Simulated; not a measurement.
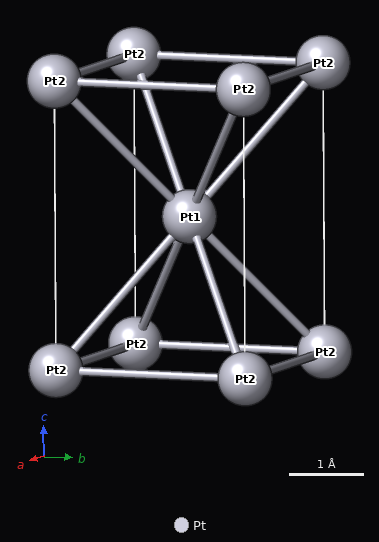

Fig. 1: The structure (ball-and-stick view of the reduced cell, seen slightly off an axis; atoms are numbered from 1 in the order of the input).

Single-point calculation of Pt

The run: single-point calculation of Pt (2 atoms in the cell). Method and program: DFT, PBE, plane waves, PAW, spin-polarised.

The structure derives from a Materials Project entry. Some settings of this run were made unusual or wrong on purpose. Figures and captions count atoms from 1; the log counts them from 0 in places.

### Input
```yaml
crystal:
  lattice:
    - [3.9364208148, 0.0, -0.0037581429]
    - [0.0, 5.5669422406, 1.15e-08]
    - [-1.9695643466, 1.3917355631, 1.4240715014]
  atoms:
    - { symbol: Pt, position: [0.0, 0.5, 0.0] }
    - { symbol: Pt, position: [0.0, 0.0, 0.0] }
basis:
  ecutwfc: 420
kpoints:
  mp_grid: { grid: [9, 6, 24] }
hamiltonian:
  xc: pbe
scf:
  occupations: { method: gaussian, width: 0.1 }
  max_iter: 50
output:
  forces: true
  eigenvalues: true
  stress: true
magnetization:
  spin_polarized: true
  initial_magnetization: 1
```

Hardware: 8 threads of Intel Xeon (Sapphire Rapids), 64 GiB of memory available, shared host.

Launch command:
```bash
dft run input.yaml --threads 8 --pin off --max-ram 20480MiB --backend cpu --events-out ev --progress --plain --runs-dir out
```

### Log
```
Engine: dft, x86_64-unknown-linux-gnu
Pseudopotentials: kind: paw
Pseudopotential: Pt, paw, valence charge 18, recommended cutoff 420 eV (normal), Pt.paw
Functional definition: PBE
  parameter kappa = 0.804
  parameter beta = 0.06672455060314922
  exchange = pbe_x(kappa = kappa, mu = beta*pi^2/3)
  correlation = pbe_c(beta = beta)
Crystal: 2 atoms, lattice volume = 31.166 Å³
Basis set: ecut = 420 eV, 619 PW (Γ), exchange–correlation on 54×80×40 points (8 copies of the dense FFT grid, shifted against one another)
Bands: 23, of which v1, the nominal top of the filled ones, is band 18 counted from 1 (17 counted from 0)
Symmetry: 4 space group operations
Space group: C2/m (ITA 12), of the structure as read, at distance tolerance 3.1e-5 Å
Magnetic group: BNS 12.58 (UNI 65), of the structure as read, at distance tolerance 3.1e-5 Å
k-points: 650 of 1296
Non-local potential: Pt, projectors of the file, l = 0: 3, l = 1: 2, l = 2: 2, l = 3: 1
PAW form: soft (Blöchl's): semilocal exchange-correlation on the pseudo side does not see the compensation charge
PAW one-centre angular grid: Pt, 590 points (default); XC on 64 Gauss nodes
Initial density: superposition of atomic densities (chi_scale 0.1, normalization cell)
Starting moments: Σ|m| = 1 μB on 2 of 2 sites
Initial wavefunctions: pseudopotential atomic-orbital guess
Functional: x = pbe(κ = 0.804, μ = 0.2195149727645171), c = pbe(β = 0.06672455060314922)
SCF iter   1: F=—  HF=-25046.302561 eV  |F-HF|=—  |Δ(HF+E_count)|=         —  Δρ=5.02e-2 (↑5.02e-2 ↓2.94e-2)  dr2=1.68e0  dr2_m=8.17e-2  M=0.262 μB ∫|m|=0.262 μB  β_m=0.30  ethr=3.10e-3  ⟨swp⟩=4.5  Hψ=111413  notcnv=0
Mixer restart at iter 1: flushing history
preconditioner: auto → Kerker (q_TF=auto, 2.795 Å⁻¹)  [metal: Δε(μ)=0.000 eV  Ē_g=10.666 eV  σ=0.100 eV  W_gap=0.00  n_scr=14 (ndim 8)  ℏωp=29.7 eV  f_vac=0.000  D(μ)=3.67/eV (n_scr^D=48)]
spin=Collinear: Kerker preconditioning applied to the charge; magnetization (m = ρ↑ − ρ↓) channel mixes plain (no charge-response kernel on spin).
SCF iter   2: F=—  HF=-25046.163653 eV  |F-HF|=—  |Δ(HF+E_count)|=   1.39e-1  Δρ=3.67e-2 (↑3.67e-2 ↓2.13e-2)  dr2=8.65e-1  dr2_m=4.67e-2  M=0.223 μB ∫|m|=0.223 μB  β_m=0.65  ethr=3.10e-3  ⟨swp⟩=2.0  Hψ=45436  notcnv=0  defer=527
SCF iter   3: F=—  HF=-25046.041041 eV  |F-HF|=—  |Δ(HF+E_count)|=   1.23e-1  Δρ=5.32e-3 (↑5.15e-3 ↓5.32e-3)  dr2=1.03e-2  dr2_m=2.01e-3  M=0.075 μB ∫|m|=0.081 μB  β_m=0.82  ethr=2.40e-3  ⟨swp⟩=2.0  Hψ=48429  notcnv=0  defer=600
SCF iter   4: F=—  HF=-25046.037375 eV  |F-HF|=—  |Δ(HF+E_count)|=   3.67e-3  Δρ=1.44e-3 (↑1.44e-3 ↓5.42e-4)  dr2=8.10e-4  dr2_m=1.70e-4  M=0.026 μB ∫|m|=0.029 μB  β_m=0.91  ethr=2.87e-5  ⟨swp⟩=2.4  Hψ=56039  notcnv=0  defer=580
SCF iter   5: F=—  HF=-25046.036916 eV  |F-HF|=—  |Δ(HF+E_count)|=   4.59e-4  Δρ=5.58e-4 (↑3.56e-4 ↓5.58e-4)  dr2=3.58e-5  dr2_m=4.78e-5  M=0.012 μB ∫|m|=0.014 μB  β_m=0.96  ethr=2.25e-6  ⟨swp⟩=2.3  Hψ=45074  notcnv=0  defer=580
SCF iter   6: F=—  HF=-25046.036942 eV  |F-HF|=—  |Δ(HF+E_count)|=   2.59e-5  Δρ=7.68e-5 (↑7.68e-5 ↓5.89e-5)  dr2=9.09e-7  dr2_m=6.68e-7  M=0.002 μB ∫|m|=0.002 μB  β_m=0.98  ethr=9.95e-8  ⟨swp⟩=2.1  Hψ=47098  notcnv=0  defer=580
SCF iter   7: F=—  HF=-25046.036945 eV  |F-HF|=—  |Δ(HF+E_count)|=   3.21e-6  Δρ=3.08e-5 (↑3.08e-5 ↓2.93e-5)  dr2=2.38e-8  dr2_m=2.42e-7  M=0.001 μB ∫|m|=0.001 μB  β_m=0.99  ethr=2.53e-9  ⟨swp⟩=2.0  Hψ=48382  notcnv=0  defer=580
SCF iter   8: F=—  HF=-25046.036945 eV  |F-HF|=—  |Δ(HF+E_count)|=   2.50e-8  Δρ=3.95e-6 (↑3.95e-6 ↓3.36e-6)  dr2=5.54e-9  dr2_m=1.90e-9  M=0.000 μB ∫|m|=0.000 μB  β_m=0.99  ethr=6.61e-11  ⟨swp⟩=2.0  Hψ=53562  notcnv=0  defer=580
SCF iter   9: F=—  HF=-25046.036945 eV  |F-HF|=—  |Δ(HF+E_count)|=   2.28e-9  Δρ=1.94e-6 (↑8.85e-7 ↓1.94e-6)  dr2=8.12e-10  dr2_m=4.56e-10  M=0.000 μB ∫|m|=0.000 μB  β_m=1.00  ethr=1.54e-11  ⟨swp⟩=2.7  Hψ=50665  notcnv=0  defer=580
SCF iter  10: F=—  HF=-25046.036945 eV  |F-HF|=—  |Δ(HF+E_count)|=  1.09e-10  Δρ=2.21e-7 (↑2.01e-7 ↓2.21e-7)  dr2=3.64e-11  dr2_m=1.21e-13  M=-0.000 μB ∫|m|=0.000 μB  β_m=1.00  ethr=2.25e-12  ⟨swp⟩=2.0  Hψ=45097  notcnv=0  defer=580
SCF iter  11: F=-25046.036945 eV  HF=-25046.036945 eV  |F-HF|=0.00e0  |Δ(HF+E_count)|=  7.28e-12  Δρ=4.30e-8 (↑4.30e-8 ↓4.23e-8)  dr2=9.08e-13  dr2_m=1.27e-14  M=-0.000 μB ∫|m|=0.000 μB  ethr=1.00e-12  ⟨swp⟩=3.1  Hψ=73924  notcnv=0
SCF 1 converged in 11 iterations: F = -25046.036945 eV  dr2 = 9.08e-13
  greatest PAW one-centre occupation: 1.000 electrons in one spin orbital (limit 2), on the Pt atom at site 1 (counted from 0), in its partial waves of l = 0
```

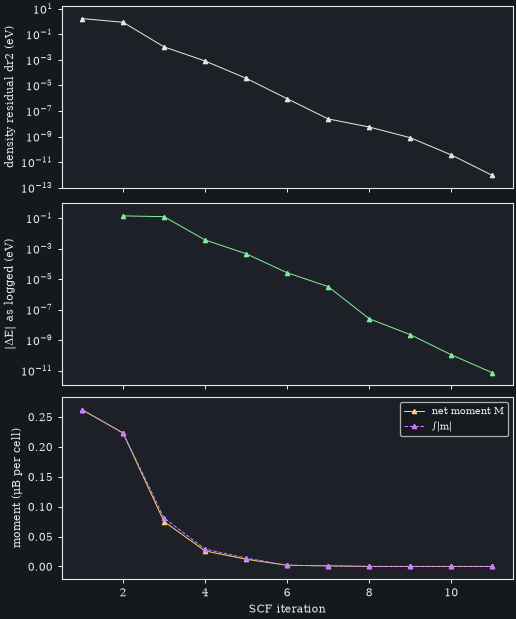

Fig. 2: Convergence of the self-consistent field: density residual dr2, size of the energy change and magnetic moment against the SCF iteration. The residual falls at every step. The net moment goes from 0.3 to 0.0 μB per cell, and ∫|m| falls to zero.

```
WARN: the starting moments were not kept: the SCF closed with an absolute magnetisation of 4.9e-7 μB, where they sum to 1 μB in size (2 sites). That is at most 0.1 of that sum. Measured as dr2_m measures the in/out step, that magnetisation stands 6.6e-14 eV from none, at or under the dr2_threshold of 1.0e-7 eV: it is no larger than a step whose dr2_m would equal this threshold. The system may hold no moment; this SCF shows only that its start led to no more than that. To try another start: raise the starting moments (crystal.atoms[].spin, magnetization.per_species, magnetization.initial_magnetization, or on a non-collinear deck that types none of these the spinor_matrix: blocks that start its atoms; where the total moment is fixed, keep their sum and leave initial_magnetization as it is; typed ones take the place of any that the run laid by itself, positive ones on a crystal's lanthanoids without a Hubbard term where scf.initial_density.shell_occupations: [] is typed) or, if the notice of its spin-set hold's release reads "site moments contracting" or "site moments show no strong build", lengthen the hold (scf.mixing.spin_hold: { on: { confirm: 4 } }). Each may lead to a state that holds a moment. A second SCF, from the converged charge density, with the starting moments and any scf.initial_density.shell_occupations laid on it anew, would have followed, and was not run: the deck does not ask for one (magnetization.retry_lost_moments is false, the default). To let it run, set magnetization.retry_lost_moments: true and run the deck again, where that key's refused combinations let it; where memory then withholds it, that run's warning says so.
SCF converged after 11 iterations
Magnetization: -0.0000 μB (18.0000 up, 18.0000 down)
Absolute magnetization: 0.0000 μB (∫|ρ↑−ρ↓|, with the PAW one-centre terms)
Spin contamination: 0.0000 ħ² per cell (⟨S²⟩ above its minimum at these occupations)
Per-site moments (μB) at R_I (Å): [(-2.364745692250105e-7, 1.1481818371237502), (-2.364745692250105e-7, 1.1481818371237502)]
Free energy (F): -25046.036945 eV
Harris-Foulkes:  -25046.036945 eV  (|F-HF|=0.00e0)
Internal energy: -25046.017148 eV  (E = F + TS)
E sigma→0 (E₀):  -25046.027047 eV
Entropy (-TS):   -0.019796 eV (-9.898 meV/atom)
Fermi energy:    22.398982 eV
--- Per-component energies (eV) ---
  E_band       = -287.080450
  E_kinetic    = 1274.353653
  E_local      = -3009.241971  (includes V_loc(G=0)·N_el)
  E_nonlocal   = 399.614932
  E_hartree    = 1115.094681
  E_xc         = -523.330844
  E_vxc        = -605.378127  (∫ρ·V_xc dr)
  E_paw        = -18907.819938  (= ΣΔE_a)
  E_vpaw       = -576.618712  (= ΣTr[D̂ρ^β])
  E_aug_tail   = 0.000409  (compensation charges beyond the density's cutoff)
  E_ewald      = -5394.688070
  E_smearing   = -0.019796  (= −TS)
  E_closure    = 0.000000  (closes the sum)
  Σ components = -25046.036945   (vs F -25046.036945, Δ=0.00e0)
--- Forces (eV/Å), atoms counted from 1 ---
  atom   1  Pt     0.00000000     0.00000000     0.00000000
  atom   2  Pt     0.00000000     0.00000000     0.00000000
  max |Σ_I F_I| component: 0.00e0 eV/Å
--- Stress (GPa, compression-positive) ---
        1.498501      -0.000007      -0.035296
       -0.000007       1.736694       0.000001
       -0.035296       0.000001      -0.027669
  P = ⅓ Tr σ = 1.0692 GPa (10.692 kbar)
--- Band table (eV; the first three rows and the last of 1300) ---
  k-point 0 ↑: bands = ["-75.9835", "-75.9462", "-30.4028", "-30.1566", "-30.1430", "-30.0151", "-29.9956", "-29.9818", "12.5322", "15.6554", "16.1021", "18.6394", "18.8626", "18.8839", "20.7795", "20.9281", "22.3906", "22.8252", "22.9101", "24.1674", "30.8585", "33.7190", "33.8016"]
  k-point 1 ↑: bands = ["-75.9824", "-75.9467", "-30.3959", "-30.1577", "-30.1392", "-30.0169", "-30.0027", "-29.9963", "12.7068", "15.7543", "16.1920", "18.5666", "18.9286", "18.9456", "20.7085", "20.9410", "21.9611", "22.3628", "22.7869", "24.4184", "31.2898", "33.9215", "34.0119"]
  k-point 2 ↑: bands = ["-75.9791", "-75.9481", "-30.3787", "-30.1609", "-30.1268", "-30.0423", "-30.0221", "-30.0174", "13.2120", "16.0406", "16.4524", "18.3794", "19.0722", "19.1279", "20.5241", "20.6144", "21.0298", "22.0070", "22.4446", "24.5570", "32.1343", "34.2752", "34.8607"]
  k-point 649 ↓: bands = ["-75.9565", "-75.9550", "-30.4154", "-30.3811", "-30.0944", "-30.0654", "-30.0505", "-30.0399", "15.5010", "15.5349", "18.5700", "18.7154", "18.8478", "19.0150", "20.6297", "20.7997", "22.1687", "22.1884", "22.7713", "23.3035", "28.6115", "29.4317", "36.9276"]
```

### Outcome

```csv
quantity,value
outcome,converged
space group (tolerance 0.01 Å),Immm (71)
electrons treated,36
free energy,−25046.0369 eV
Fermi energy,22.399 eV
gap on the k-point mesh,none (metallic)
net moment of the cell,0.00 μB
integrated absolute moment,0.00 μB
pressure,1.07 GPa
largest force (length of the vector),under 0.001 eV/Å
wall time,6.8 s (CPU time 46 s)
peak memory,0.96 GiB
```

### Notes

The input was spoiled on purpose: a spin that needn't suit the system (`magnetization`). It hardly changed the energy here: the run converged to that of the sound run within 1 meV per atom. The program warns: starting moments were lost or changed.
